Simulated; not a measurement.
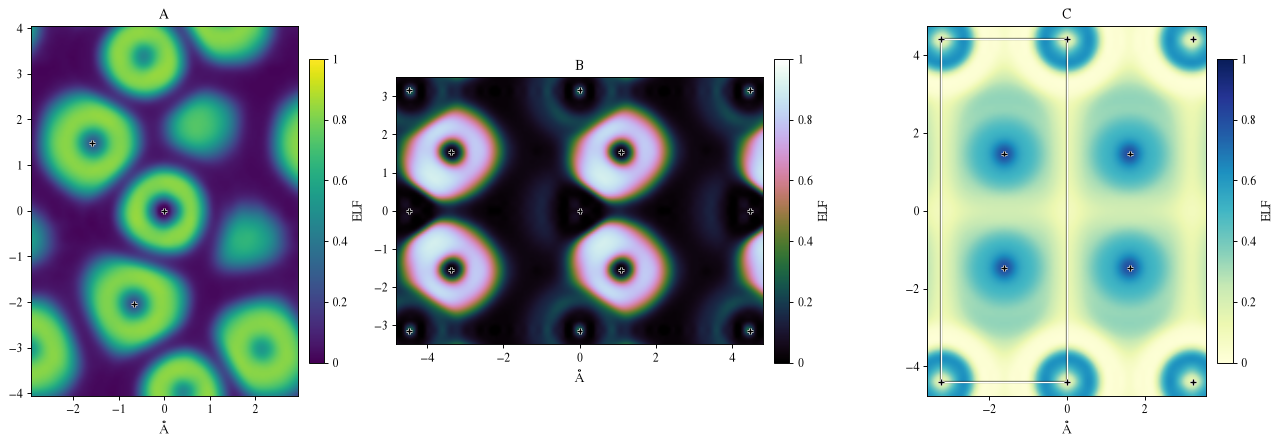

The ELF of 3 systems, each on a plane through atoms (crosses mark nuclei in the plane).

Computed with DFT r2SCAN, scalar-relativistic, plane waves, PAW.

System 1: ZrO2, the (011̄) plane of the conventional cell. Space group P2₁/c.

```
CELL_PARAMETERS angstrom
5.15430 0.00000 -0.01129
0.00000 5.22556 0.00000
-0.86021 0.00000 5.26165
ATOMIC_POSITIONS crystal
Zr 0.27612 0.04213 0.20973
Zr 0.72388 0.54213 0.29027
Zr 0.72388 0.95787 0.79027
Zr 0.27612 0.45787 0.70973
O 0.44968 0.75726 0.47779
O 0.55032 0.25726 0.02221
O 0.55032 0.24274 0.52221
O 0.44968 0.74274 0.97779
O 0.06878 0.33274 0.34476
O 0.93122 0.83274 0.15524
O 0.93122 0.66726 0.65524
O 0.06878 0.16726 0.84476
```

System 2: AlGa3N4, the (011̄) plane of the conventional cell. Space group P-43m; a structure from a database of computed crystals, not necessarily the ambient phase.

```
CELL_PARAMETERS angstrom
4.46534 0.00000 0.00000
0.00000 4.46534 0.00000
0.00000 0.00000 4.46534
ATOMIC_POSITIONS crystal
Al 0.00000 0.00000 0.00000
Ga 0.50000 0.50000 0.00000
Ga 0.50000 0.00000 0.50000
Ga 0.00000 0.50000 0.50000
N 0.75535 0.75535 0.24465
N 0.75535 0.24465 0.75535
N 0.24465 0.75535 0.75535
N 0.24465 0.24465 0.24465
```

System 3: NaHg2, the (110) plane of the conventional cell. Space group P6/mmm; computed without spin polarisation.

```
CELL_PARAMETERS angstrom
5.09197 0.00000 0.00000
-2.54599 4.40978 0.00000
0.00000 0.00000 3.23800
ATOMIC_POSITIONS crystal
Na 0.00000 0.00000 0.00000
Hg 0.33333 0.66667 0.50000
Hg 0.66667 0.33333 0.50000
```

> Match each panel to its system.

Panel A is system 1, ZrO2: the plane holds Zr and O. Zr–O (2.15 Å): the ELF peaks at about 0.85 in the valence shell of O, 0.6 Å from its nucleus, and drops to about 0.20 between the two atoms (no shared electron pair shows on this line). Panel B is system 2, AlGa3N4: the plane holds Al, Ga and N. Al–N (1.89 Å): the ELF peaks at about 0.90 between the atoms (a polar covalent bond). Panel C is system 3, NaHg2: the plane holds Na and Hg. Hg–Hg (2.94 Å): the ELF is about 0.20 at the midpoint (no shared electron pair shows on this line).

Wall time of the runs: r2SCAN cell relaxation (2 runs, 3 to 8 atoms), 68 s to 2.8 min each on 1 to 2 threads; r2SCAN single point (12 atoms), 3.4 min on 2 threads. They ran on various Arm Neoverse and Intel Xeon processors. Launch command of the longest: `dft run input.yaml --threads 2 --pin off --max-ram 5120MiB --backend cpu --events-out ev --progress --plain --runs-dir out`. This isn't a like-for-like benchmark. The hosts were shared, so the times are rough. The program was a development build.
